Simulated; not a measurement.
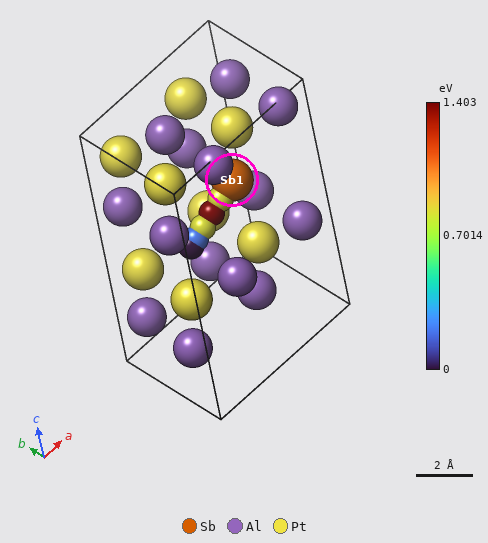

A search for the minimum-energy path of a defect cell of composition Al14SbPt8 (23 atoms in the cell) by the nudged elastic band. Images are numbered from 0 (start) to 6 (end). The start is drawn whole; smaller spheres mark the moving atoms (Sb) in the later images, joined by lines and coloured by the energy of the image relative to the start. Style: spheres-only. Shown: the reduced simulation cell (origin moved), slightly off an axis. The moving atom is ringed, with any periodic copies. Lengths and directions refer to the drawn axes.

Method: DFT PBE, scalar-relativistic, plane waves, PAW. Settings: plane-wave cutoff 420 eV; k-point mesh 3 × 3 × 3; Gaussian smearing 0.1 eV; 5 movable images; climbing image.

Question: What moves, how far, and at what cost in energy?

Answer: The Sb atom travels furthest, 2.79 Å from end to end, along [−1 1 −1], on a straight line. At the highest image its nearest neighbour (Pt) is 2.60 Å away, against 2.63 Å at the start, and the surrounding atoms stand up to 0.37 Å off the mean of their end positions. The two ends have the same energy, and the highest point, image 3, lies 1.40 eV above the start. The band is converged.

Limits of the set-up: the periodic images lie only 8.4 Å apart, so the values are limited by the cell's size.

The PBE path search behind this (23 atoms in its input) needed 12 min on 4 threads of Arm Neoverse V2, with a peak memory of 3.8 GiB. The command was `dft run input.yaml --threads 4 --pin off --max-ram 8192MiB --backend cpu --events-out ev --progress --plain --runs-dir out`. The host was shared, and the program was a development build.
